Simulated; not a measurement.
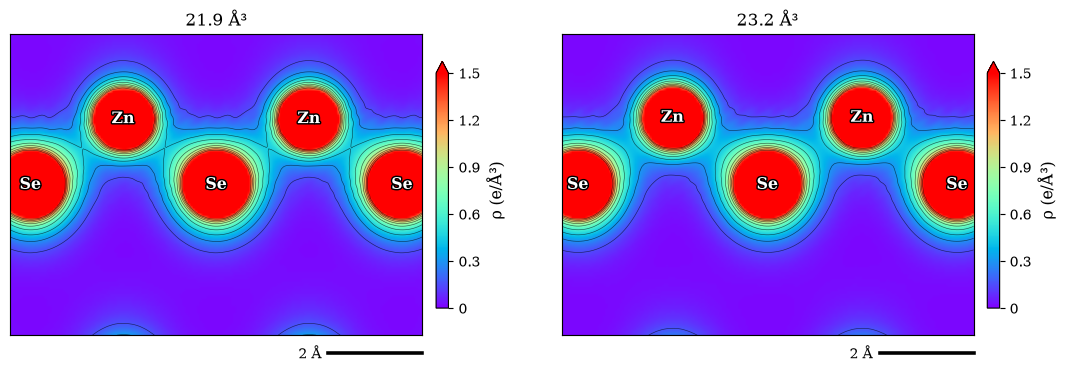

ZnSe. The valence charge density (pseudo) of cells scaled evenly to different volumes (given per atom above each panel), on the (011̄) plane of each (indices in the axes of the cell below), at one length scale and on one colour scale.

Computed with an electronic-structure code, Kohn-Sham DFT of a periodic cell, BPBE, built-in PAW.

The largest cell:

```
CELL_PARAMETERS angstrom
0.00000 2.85257 2.85257
2.85257 0.00000 2.85257
2.85257 2.85257 0.00000
ATOMIC_POSITIONS crystal
Se 0.75000 0.75000 0.75000
Zn 0.00000 0.00000 0.00000
```

| volume (Å³/atom) | Zn–Se contact in the plane (Å) | ρ at its midpoint (e/Å³) | pressure (GPa) | gap on the mesh (eV) | 
| --- | --- | --- | --- | --- |
| 21.85 | 2.421 | 0.489 | 4.9 | 1.45 | 
| 22.30 | 2.438 | ? | ? | ? | 
| 23.21 | 2.470 | 0.450 | 0.7 | 1.20 | 

**What values belong in the row with question marks?**

Over the known rows ln ρ falls by 1.70 per Å of Zn–Se distance (the line through the two), which gives 0.475 e/Å³ at 2.438 Å; the calculation gives 0.476 e/Å³. For the pressure, a straight line in volume between the neighbouring rows gives 3.5 GPa; the calculation gives 3.4. For the gap on the mesh, a straight line in volume between the neighbouring rows gives 1.37 eV; the calculation gives 1.36.

Timing: 3 timed runs behind this (BPBE single point; inputs of 2 atoms) took 5 to 5.5 s of wall time each, on 2 threads of Intel Xeon at 2.5 GHz (Skylake/Cascade Lake). Launch command: `dft run input.yaml --threads 2 --pin off --max-ram 5120MiB --backend cpu --events-out ev --progress --plain --runs-dir out`. The hosts were shared with other jobs. The program was a development build.
